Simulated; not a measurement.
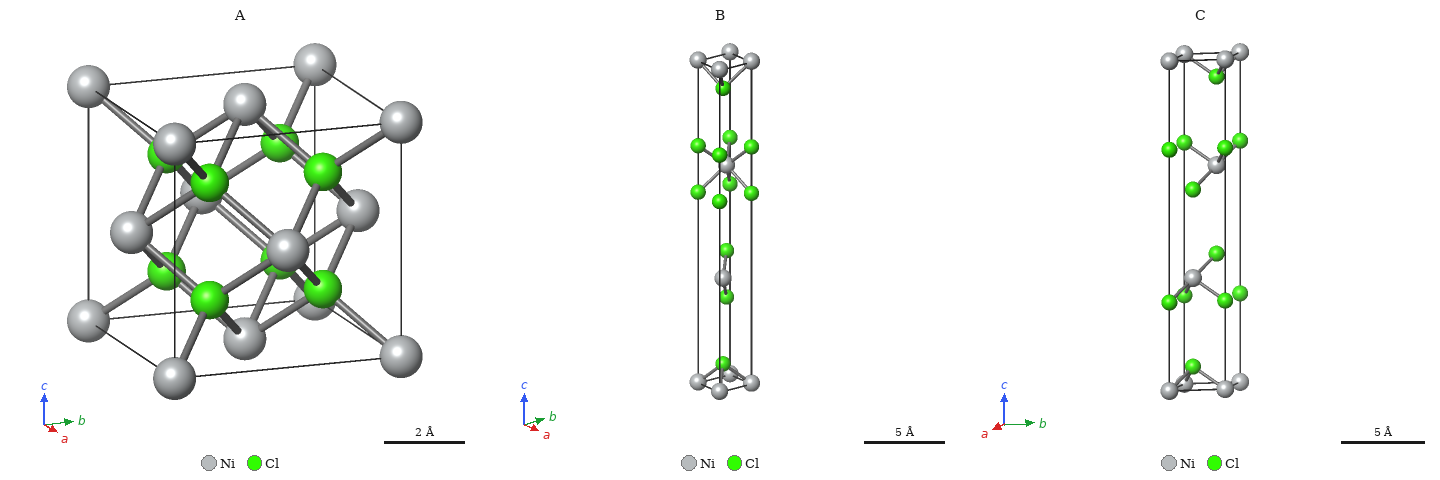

Three structures of NiCl2, each relaxed to rest (conventional cells in solid outline, small ones repeated, each panel with its own scale). Method: DFT PBE, scalar-relativistic, plane waves, PAW, with collinear spins.

Question: What are the structures shown?

Answer: A: fluorite (CaF₂ type), Fm-3m; B: 9 atoms a cell on a rhombohedral (trigonal R) lattice, R3m; C: cadmium chloride (CdCl₂) type, R-3m.

Question: Which of these is lowest in energy, and how far above it do the others lie?

Answer: C, then B (+310 meV/atom) and A (+593 meV/atom), energies at zero smearing.

Question: Collect the results in a table.

Answer:
| panel | structure | E − E(lowest) (meV/atom) | volume (Å³/atom) | gap (eV) |
| --- | --- | --- | --- | --- |
| C | R-3m | 0 | 23.6 | 1.16 |
| B | R3m | 310 | 22.7 | 0.14 |
| A | Fm-3m | 593 | 19.0 | metal |

Some of these may be structure types tried for this composition rather than known phases, and the most stable form need not be among them. Gaps are taken on the k-mesh or band path of each run.

Timing: 3 timed runs behind this (PBE cell relaxation; inputs of 3 atoms) took 34 s to 4.2 min of wall time each, on one thread of Intel Xeon 6975P-C (Granite Rapids) or Intel Xeon Platinum 8488C (Sapphire Rapids), where recorded. Some hosts were shared, and the program was a development build.
